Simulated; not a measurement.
# HgTe (P3_121): further runs

The runs below take HgTe through band structure, with LDA, PBE, PBEsol, r2SCAN.

Everything below comes from runs of the program. Logs are shortened: lines on timing, memory, paths and dates and some standing lists are left out, and cuts for length are marked.

### 1 The structure

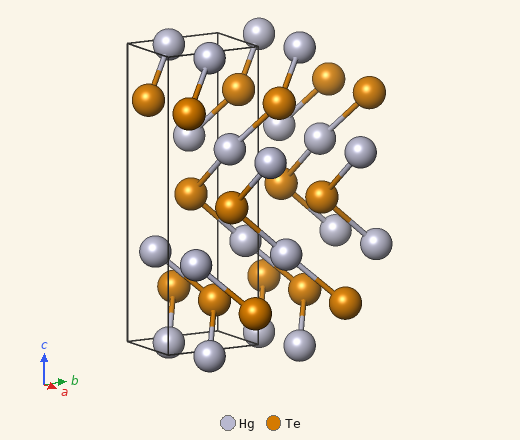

The structure, seen slightly off an axis (mercury light grey, tellurium orange).

Measurements of this composition are mostly on another form, of space group No. 216.

### 2 Band structure, LDA

input.yaml reads:

```yaml
crystal:
  lattice:
    - [4.6554375016, 0.0, 0.0]
    - [-2.3277187508, 4.0317271421, 0.0]
    - [0.0, 0.0, 10.42318864]
  atoms:
    - { symbol: Hg, position: [0.68385847, 0.0, 0.3333333333] }
    - { symbol: Hg, position: [0.0, 0.68385847, 0.6666666667] }
    - { symbol: Hg, position: [0.31614153, 0.31614153, 0.0] }
    - { symbol: Te, position: [0.51442905, 0.0, 0.8333333333] }
    - { symbol: Te, position: [0.0, 0.51442905, 0.1666666667] }
    - { symbol: Te, position: [0.48557095, 0.48557095, 0.5] }
hamiltonian:
  xc: lda
  pseudopotentials: { kind: paw }
kpoints:
  mp_grid: { grid: [7, 7, 3] }
  band_path:
    path:
      - [[0.0, 0.0, 0.0], [0.5, 0.0, 0.0], [0.3333333333, 0.3333333333, 0.0], [0.0, 0.0, 0.0], [0.0, 0.0, 0.5], [0.5, 0.0, 0.5], [0.3333333333, 0.3333333333, 0.5], [0.0, 0.0, 0.5]]
      - [[0.5, 0.0, 0.5], [0.5, 0.0, 0.0]]
      - [[0.3333333333, 0.3333333333, 0.0], [0.3333333333, 0.3333333333, 0.5]]
    npoints: 14
scf:
  occupations: { method: fermi_dirac, width: 0.05 }
  n_extra_bands: 15
output:
  forces: true
  stress: true
  eigenvalues: true
  fatbands: true
  write_density: true
  write_potential: true
  elf: true
  volumetric_format: npy
```

Potentials or basis: built-in PAW.

On the command line:

```sh
$ dft run input.yaml --threads 2 --pin off --max-ram 5632MiB --backend cpu --events-out ev --progress --plain --runs-dir out
```

Log:

```text
Warning: RAYON_NUM_THREADS=2 ignored (pool sized by the plan → 2); use --threads N
scf.n_extra_bands = 15 over 54 filled bands (N_el = 108.0): the run solves 69 bands
Engine: dft, x86_64-unknown-linux-gnu
Pseudopotentials: kind: paw
Pseudopotential: Hg, paw, valence charge 20, recommended cutoff 420 eV (normal), Hg.paw
Pseudopotential: Te, paw, valence charge 16, recommended cutoff 420 eV (normal), Te.paw
Functional definition: SPW92
  exchange = slater_x
  correlation = pw_c
Crystal: 6 atoms, lattice volume = 195.638 Å³
Basis set: ecut = 420 eV, 3809 PW (Γ)
Bands: 69, of which v1, the nominal top of the filled ones, is band 54 counted from 1 (53 counted from 0)
Symmetry: 6 space group operations
Space group: P3121 (ITA 152), of the structure as read, at distance tolerance 5.8e-5 Å
k-points: 20 of 147 (time reversal used)
Non-local potential: Hg, projectors of the file, l = 0: 3, l = 1: 2, l = 2: 2, l = 3: 1
Non-local potential: Te, projectors of the file, l = 0: 2, l = 1: 2, l = 2: 2, l = 3: 2
PAW form: soft (Blöchl's): semilocal exchange-correlation on the pseudo side does not see the compensation charge
PAW frozen core: Hg, regenerated for the run's functional, and the local potential with it (the file was generated under x = pbe(κ = 0.804, μ = 0.2195149727645171), c = pbe(β = 0.06672455060314922))
PAW frozen core: Te, regenerated for the run's functional, and the local potential with it (the file was generated under x = pbe(κ = 0.804, μ = 0.2195149727645171), c = pbe(β = 0.06672455060314922))
PAW one-centre angular grid: Hg, 590 points (default); XC on 64 Gauss nodes
PAW one-centre angular grid: Te, 590 points (default); XC on 64 Gauss nodes
Initial density: superposition of atomic densities (neutral atoms: chi_scale 0, normalization atom), corrected by the library's trained network
Initial wavefunctions: pseudopotential atomic-orbital guess
Functional: x = slater, c = lda
SCF iter   1: F=—  HF=-61049.199643 eV  |F-HF|=—  |Δ(HF+E_count)|=         —  Δρ=4.13e-3  dr2=1.59e-2  ethr=1.77e-3  ⟨swp⟩=6.8  Hψ=5839  notcnv=0  defer=83
preconditioner: auto → Resta (q_TF=auto, 2.471 Å⁻¹)  ε∞=4.2  [insulator: Δε(μ)=0.593 eV  Ē_g=10.973 eV  σ=0.050 eV  W_gap=0.99  n_scr=50 (ndim 8)  ℏωp=19.5 eV  f_vac=0.071  D(μ)=0.00/eV (n_scr^D=0)  ε∞_Penn≈4.2]
SCF iter   2: F=—  HF=-61049.195180 eV  |F-HF|=—  |Δ(HF+E_count)|=   4.46e-3  Δρ=2.05e-3  dr2=3.62e-3  ethr=1.48e-5  ⟨swp⟩=3.0  Hψ=2617  notcnv=0  defer=110
SCF iter   3: F=—  HF=-61049.194557 eV  |F-HF|=—  |Δ(HF+E_count)|=   6.23e-4  Δρ=5.01e-4  dr2=3.58e-4  ethr=3.35e-6  ⟨swp⟩=3.0  Hψ=2104  notcnv=0  defer=110
SCF iter   4: F=—  HF=-61049.194550 eV  |F-HF|=—  |Δ(HF+E_count)|=   7.15e-6  Δρ=1.08e-4  dr2=3.49e-5  ethr=3.31e-7  ⟨swp⟩=2.0  Hψ=1975  notcnv=0  defer=110
SCF iter   5: F=—  HF=-61049.194745 eV  |F-HF|=—  |Δ(HF+E_count)|=   1.95e-4  Δρ=3.86e-5  dr2=3.05e-6  ethr=3.23e-8  ⟨swp⟩=2.5  Hψ=1926  notcnv=0  defer=110
SCF iter   6: F=—  HF=-61049.194746 eV  |F-HF|=—  |Δ(HF+E_count)|=   7.61e-7  Δρ=7.82e-6  dr2=1.41e-7  ethr=2.82e-9  ⟨swp⟩=2.5  Hψ=2013  notcnv=0  defer=110
SCF iter   7: F=-61049.194746 eV  HF=-61049.194746 eV  |F-HF|=1.11e-9  |Δ(HF+E_count)|=   2.09e-8  Δρ=2.03e-6  dr2=1.20e-8  ethr=9.26e-11  ⟨swp⟩=16.0  Hψ=10221  notcnv=0
SCF 1 converged in 7 iterations: F = -61049.194746 eV  dr2 = 1.20e-8
NSCF: frozen V_eff on 129 k-points
SCF converged after 7 iterations
Free energy (F): -61049.194746 eV
Harris-Foulkes:  -61049.194746 eV  (|F-HF|=1.11e-9)
Internal energy: -61049.194698 eV  (E = F + TS)
E sigma→0 (E₀):  -61049.194722 eV
Entropy (-TS):   -0.000048 eV (-0.008 meV/atom)
Fermi energy:    9.042927 eV
--- Per-component energies (eV) ---
  E_band       = -2291.557908
  E_kinetic    = 2353.787225
  E_local      = -13471.800373  (includes V_loc(G=0)·N_el)
  E_nonlocal   = -673.172087
  E_hartree    = 6543.800690
  E_xc         = -1025.534198
  E_vxc        = -1096.819506  (∫ρ·V_xc dr)
  E_paw        = -42495.839062  (= ΣΔE_a)
  E_vpaw       = -2491.164524  (= ΣTr[D̂ρ^β])
  E_aug_tail   = 0.001986  (compensation charges beyond the density's cutoff)
  E_ewald      = -12284.203141
  E_core_change = 3.764262  (= ΣΔE_core)
  E_smearing   = -0.000048  (= −TS)
  E_closure    = -0.000000  (closes the sum)
  Σ components = -61049.194746   (vs F -61049.194746, Δ=0.00e0)
--- Forces (eV/Å), atoms counted from 1 ---
  atom   1  Hg    -0.03013093    -0.00000000     0.00000000
  atom   2  Hg     0.01506546    -0.02609415    -0.00000000
  atom   3  Hg     0.01506546     0.02609415     0.00000000
  atom   4  Te    -0.12060296     0.00000000    -0.00000000
  atom   5  Te     0.06030148    -0.10444523     0.00000000
  atom   6  Te     0.06030148     0.10444523    -0.00000000
  max |Σ_I F_I| component: 5.55e-17 eV/Å
--- Stress (GPa, compression-positive) ---
       -3.078767       0.000000      -0.000000
        0.000000      -3.078767       0.000000
       -0.000000       0.000000      -3.514289
  P = ⅓ Tr σ = -3.2239 GPa (-32.239 kbar)
--- Band table (eV; the first three rows and the last of 20) ---
  k-point 0: bands = ["-106.1966", "-106.1966", "-106.1966", "-54.5851", "-54.5851", "-54.5851", "-54.4458", "-54.4458", "-54.4458", "-54.4376", "-54.4376", "-54.4375", "-27.8127", "-27.8127", "-27.8116", "-27.8078", "-27.8076", "-27.8076", "-27.7175", "-27.7175", "-27.7174", "-27.6743", "-27.6742", "-27.6742", "-27.6606", "-27.6606", "-27.6604", "-3.1947", "-2.3591", "-2.3591", "1.4882", "1.4882", "1.7575", "1.7990", "1.7990", "1.9432", "2.0171", "2.0238", "2.0238", "2.2198", "2.2198", "2.2500", "2.2857", "2.2857", "2.3136", "4.1836", "4.1836", "6.8035", "7.0736", "7.5183", "7.5183", "8.5524", "8.5755", "8.5755", "9.3194", "10.8372", "10.8372", "11.7627", "11.7627", "12.5917", "13.2000", "13.2000", "13.9369", "15.2505", "15.5281", "15.5281", "16.2198", "16.2198", "16.5401"]
  k-point 1: bands = ["-106.1966", "-106.1966", "-106.1966", "-54.5852", "-54.5851", "-54.5851", "-54.4458", "-54.4458", "-54.4458", "-54.4376", "-54.4376", "-54.4375", "-27.8130", "-27.8122", "-27.8118", "-27.8078", "-27.8077", "-27.8077", "-27.7175", "-27.7175", "-27.7174", "-27.6743", "-27.6743", "-27.6742", "-27.6607", "-27.6606", "-27.6605", "-3.0872", "-2.7839", "-2.0001", "1.1961", "1.6563", "1.7203", "1.8155", "1.8889", "1.9551", "1.9665", "2.0200", "2.0430", "2.2145", "2.2348", "2.2428", "2.2638", "2.3083", "2.3168", "3.8061", "4.9748", "6.0113", "7.3869", "7.4732", "7.5204", "8.4796", "8.5164", "8.7238", "9.7496", "10.4538", "10.8035", "11.3686", "12.6679", "12.6910", "12.9134", "13.6158", "13.7561", "14.9408", "15.0402", "15.1242", "15.5965", "15.9312", "16.5018"]
  k-point 2: bands = ["-106.1966", "-106.1966", "-106.1966", "-54.5852", "-54.5852", "-54.5851", "-54.4458", "-54.4458", "-54.4458", "-54.4376", "-54.4376", "-54.4375", "-27.8128", "-27.8127", "-27.8114", "-27.8078", "-27.8076", "-27.8076", "-27.7174", "-27.7174", "-27.7174", "-27.6743", "-27.6742", "-27.6742", "-27.6608", "-27.6606", "-27.6603", "-3.1005", "-2.3445", "-2.3192", "1.4650", "1.4765", "1.7814", "1.8300", "1.8767", "1.9528", "2.0213", "2.0335", "2.0393", "2.2032", "2.2233", "2.2561", "2.2952", "2.3084", "2.3181", "4.1794", "4.2760", "5.8518", "6.7566", "7.4031", "7.5992", "7.9219", "8.2863", "8.5811", "9.6830", "10.7820", "11.0197", "11.6305", "12.0851", "12.9376", "13.2438", "13.4033", "13.9936", "15.0112", "15.3323", "15.5297", "15.9684", "16.2496", "16.7885"]
  k-point 19: bands = ["-106.1966", "-106.1966", "-106.1966", "-54.5852", "-54.5851", "-54.5851", "-54.4459", "-54.4459", "-54.4458", "-54.4376", "-54.4376", "-54.4376", "-27.8134", "-27.8121", "-27.8113", "-27.8078", "-27.8076", "-27.8074", "-27.7173", "-27.7172", "-27.7172", "-27.6742", "-27.6741", "-27.6740", "-27.6609", "-27.6606", "-27.6600", "-2.4734", "-2.3663", "-2.1474", "1.2771", "1.7964", "1.9026", "1.9134", "1.9454", "2.0063", "2.0429", "2.0997", "2.1711", "2.2539", "2.2629", "2.3049", "2.3250", "2.3722", "2.5067", "3.9100", "4.0397", "4.3763", "5.6972", "6.1219", "6.5075", "6.7628", "7.1182", "7.9889", "10.0326", "10.4848", "10.9287", "12.4018", "12.6909", "13.2937", "13.8571", "14.2737", "14.6031", "15.2215", "15.8439", "16.7792", "16.8588", "17.1937", "17.7328"]
```

Wall time 2 min (2 threads of Intel Xeon at 2.70GHz, shared host); peak memory 1.1 GiB.

Results:

- Free energy: -61049.1947 eV
- Pressure: -3.2 GPa
- Largest force: 0.121 eV/Å
- Band gap on the k mesh: 0.60 eV, indirect (least direct gap 0.74 eV)
- Band gap along the path: 0.57 eV, indirect (least direct gap 0.72 eV)

Forces in eV/Å, atoms in the order of the input:
```
Hg  -0.030  0.000  0.000
Hg   0.015 -0.026  0.000
Hg   0.015  0.026  0.000
Te  -0.121  0.000  0.000
Te   0.060 -0.104  0.000
Te   0.060  0.104  0.000
```

Levels at the corners of the path, in eV from the valence-band top:
| point | band 50 | band 51 | band 52 | band 53 | band 54 | band 55 | band 56 | band 57 | band 58 | band 59 |
| --- | --- | --- | --- | --- | --- | --- | --- | --- | --- | --- |
| Γ | -1.23 | -1.23 | -0.20 | -0.17 | -0.17 | 0.57 | 2.09 | 2.09 | 3.01 | 3.01 |
| M | -2.36 | -2.02 | -1.33 | -1.05 | -0.88 | 0.66 | 1.49 | 1.71 | 2.52 | 4.25 |
| K | -2.69 | -2.69 | -1.37 | -0.99 | -0.99 | 0.78 | 1.51 | 1.51 | 4.70 | 4.70 |
| Γ | -1.23 | -1.23 | -0.20 | -0.17 | -0.17 | 0.57 | 2.09 | 2.09 | 3.01 | 3.01 |
| A | -1.28 | -1.28 | -0.26 | -0.26 | 0.00 | 1.37 | 1.37 | 2.02 | 2.59 | 3.99 |
| L | -2.34 | -2.03 | -1.92 | -1.06 | -0.79 | 0.95 | 1.54 | 2.28 | 2.57 | 3.65 |
| H | -2.66 | -2.27 | -2.27 | -2.01 | -0.93 | 1.69 | 2.11 | 2.11 | 3.75 | 3.87 |
| A | -1.28 | -1.28 | -0.26 | -0.26 | 0.00 | 1.37 | 1.37 | 2.02 | 2.59 | 3.99 |
| L | -2.34 | -2.03 | -1.92 | -1.06 | -0.79 | 0.95 | 1.54 | 2.28 | 2.57 | 3.65 |
| M | -2.36 | -2.02 | -1.33 | -1.05 | -0.88 | 0.66 | 1.49 | 1.71 | 2.52 | 4.25 |
| K | -2.69 | -2.69 | -1.37 | -0.99 | -0.99 | 0.78 | 1.51 | 1.51 | 4.70 | 4.70 |
| H | -2.66 | -2.27 | -2.27 | -2.01 | -0.93 | 1.69 | 2.11 | 2.11 | 3.75 | 3.87 |

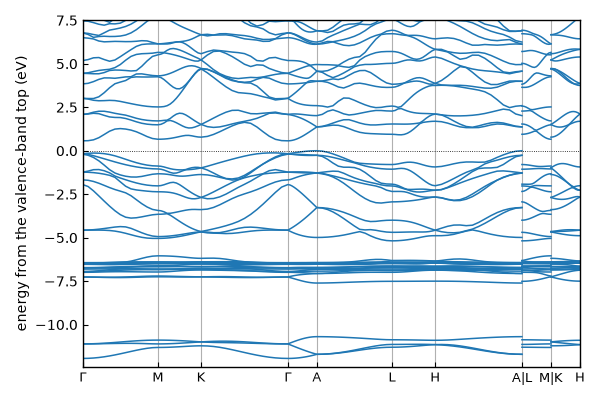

Bands along the path. Deeper bands lie below the picture.

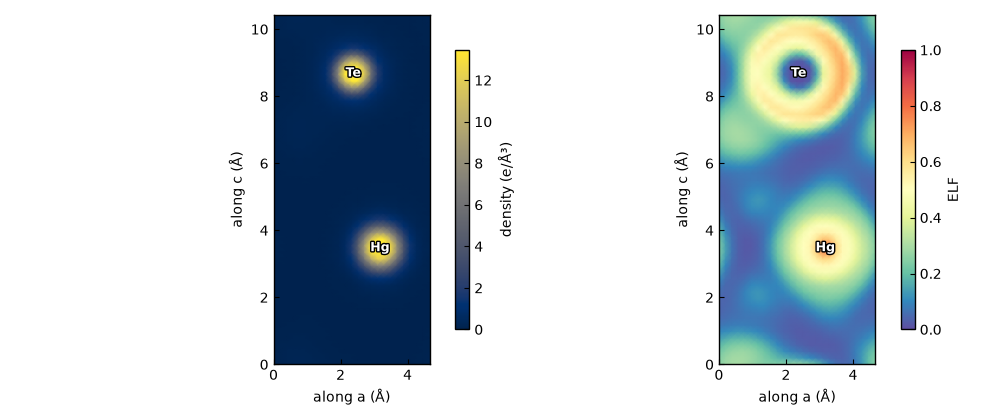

Density (left) and ELF (right) in the ac plane at y = 0.000 (fractional), which holds Hg and Te. Only atoms in the plane are labelled; the density scale stops at 13.46 e/Å³. Both are smooth PAW fields of the valence electrons: close to the nuclei they are not physical.

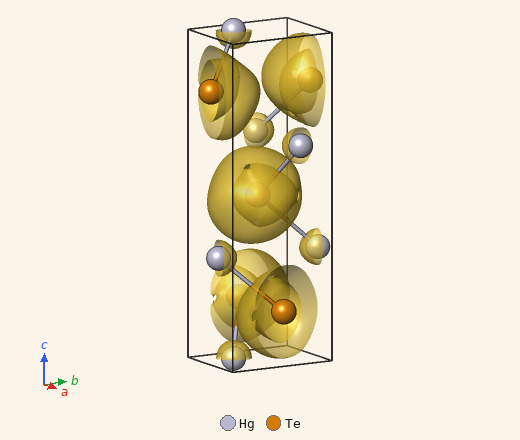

Surface of ELF = 0.51, just under the lower of the main maxima, in one cell; it is cut at the cell's faces.

Maxima of ELF: 0.75 beside Te, off the lines to its neighbours, 1.3 Å from Te; 0.57 on the Te–Hg line, 1.2 Å from Te.

Caveat: spin-orbit coupling is left out, which moves the levels of the heavy elements.

### 3 Band structure, PBE

Edit input.yaml of step 2 so:

```diff
@@ -13,3 +13,3 @@
 hamiltonian:
-  xc: lda
+  xc: pbe
   pseudopotentials: { kind: paw }
@@ -30,3 +30,3 @@
   eigenvalues: true
-  fatbands: true
+  fatbands: false
   write_density: true
```

Potentials or basis: built-in PAW.

On the command line:

```sh
$ dft run input.yaml --threads 2 --pin off --max-ram 5632MiB --backend cpu --events-out ev --progress --plain --runs-dir out
```

Wall time 59 s (2 threads of Intel Xeon at 2.70GHz, shared host); peak memory 1.1 GiB.

It converged, with:

```
Free energy             : -62380.8894 eV
Pressure                : 1.0 GPa
Largest force           : 0.146 eV/Å
Band gap on the k mesh  : 0.67 eV, indirect (least direct gap 0.82 eV)
Band gap along the path : 0.65 eV, indirect (least direct gap 0.80 eV)
```

Forces in eV/Å, atoms in the order of the input:
```
Hg  -0.026  0.000  0.000
Hg   0.013 -0.023  0.000
Hg   0.013  0.023  0.000
Te   0.146  0.000  0.000
Te  -0.073  0.126  0.000
Te  -0.073 -0.126  0.000
```

Stress tensor (GPa, compression positive):
```
1.09 0.00 0.00
0.00 1.09 0.00
0.00 0.00 0.97
```

Levels at the corners of the path, in eV from the valence-band top:
| point | band 51 | band 52 | band 53 | band 54 | band 55 | band 56 | band 57 | band 58 |
| --- | --- | --- | --- | --- | --- | --- | --- | --- |
| Γ | -1.22 | -0.20 | -0.18 | -0.18 | 0.65 | 2.20 | 2.20 | 3.12 |
| M | -2.00 | -1.32 | -1.04 | -0.87 | 0.76 | 1.60 | 1.80 | 2.62 |
| K | -2.65 | -1.36 | -0.97 | -0.97 | 0.89 | 1.60 | 1.60 | 4.82 |
| Γ | -1.22 | -0.20 | -0.18 | -0.18 | 0.65 | 2.20 | 2.20 | 3.12 |
| A | -1.26 | -0.27 | -0.27 | 0.00 | 1.47 | 1.47 | 2.15 | 2.68 |
| L | -2.00 | -1.90 | -1.04 | -0.78 | 1.03 | 1.60 | 2.40 | 2.66 |
| H | -2.24 | -2.24 | -1.99 | -0.90 | 1.76 | 2.19 | 2.19 | 3.85 |
| A | -1.26 | -0.27 | -0.27 | 0.00 | 1.47 | 1.47 | 2.15 | 2.68 |
| L | -2.00 | -1.90 | -1.04 | -0.78 | 1.03 | 1.60 | 2.40 | 2.66 |
| M | -2.00 | -1.32 | -1.04 | -0.87 | 0.76 | 1.60 | 1.80 | 2.62 |
| K | -2.65 | -1.36 | -0.97 | -0.97 | 0.89 | 1.60 | 1.60 | 4.82 |
| H | -2.24 | -2.24 | -1.99 | -0.90 | 1.76 | 2.19 | 2.19 | 3.85 |

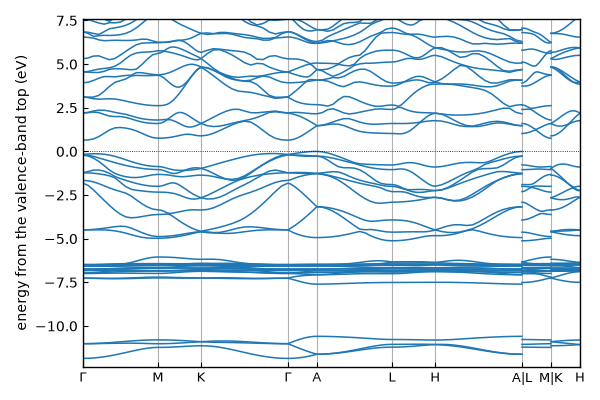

Bands along the path. Deeper bands lie below the picture.

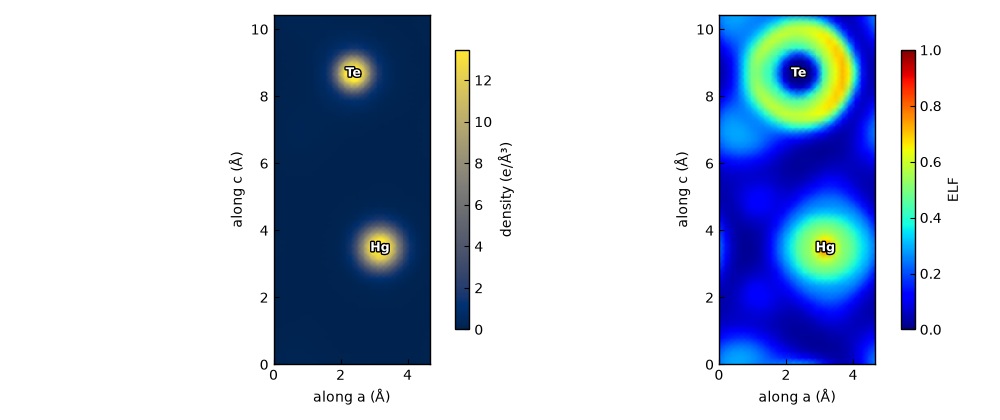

Density (left) and ELF (right) in the ac plane at y = 0.000 (fractional), which holds Hg and Te. Only atoms in the plane are labelled; the density scale stops at 13.45 e/Å³. Both are smooth PAW fields of the valence electrons: close to the nuclei they are not physical.

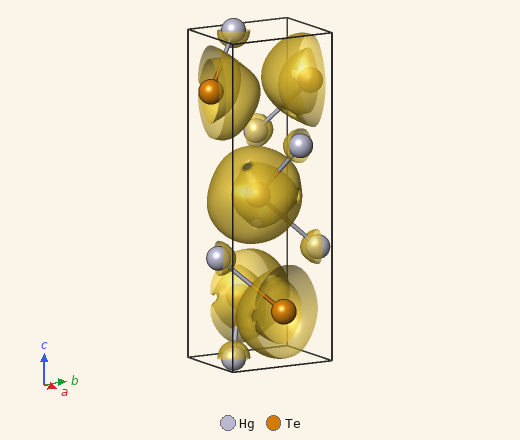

Surface of ELF = 0.52, just under the lower of the main maxima, in one cell; it is cut at the cell's faces.

Maxima of ELF: 0.76 beside Te, off the lines to its neighbours, 1.3 Å from Te; 0.58 on the Te–Hg line, 1.2 Å from Te.

Caveat: spin-orbit coupling is left out, which moves the levels of the heavy elements. As with any semilocal functional, this PBE gap is likely too small.

(Part 1 of 2 ends here.)
